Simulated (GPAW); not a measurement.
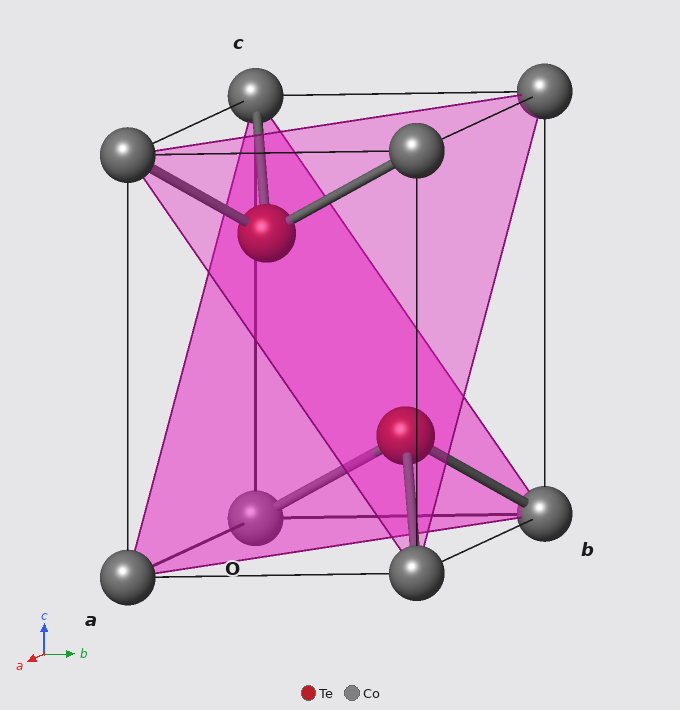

Crystal: CoTe2, a cell listed in the Materials Project, as set up for an electronic-structure calculation. Every member of one family of equally spaced planes, hx + ky + lz = a whole number, that cuts the unit cell is shaded (one member passes through the origin O, touching the cell only at an edge or corner). All values are computed from the atomic coordinates in the standard setting (tolerance 0.002 Å).

a = 3.757 Å, b = 3.757 Å, c = 5.628 Å, α = 90.00°, β = 90.00°, γ = 120.00°.

> Index the planes.

(1 1 1), in four indices (1 1 −2 1); the opposite sign names the same planes. The member next to the origin meets the axes a at 1, b at 1, c at 1.

> What is the spacing?

d = 1.782 Å.

> Which atoms of the cell lie in these planes (within 0.03 Å)?

The Co atom.

> The space group is P-3m1, No. 164. How many reflections hkl are equivalent to this one (itself included), and does it occur?

12 reflections are equivalent in the Laue class -3m. The space group allows the reflection.

Time and hardware: the PBE single point behind this (3 atoms in its input) took 1.9 min of wall time on one thread of Arm Neoverse V1. The host was shared with other jobs, which can slow a run.
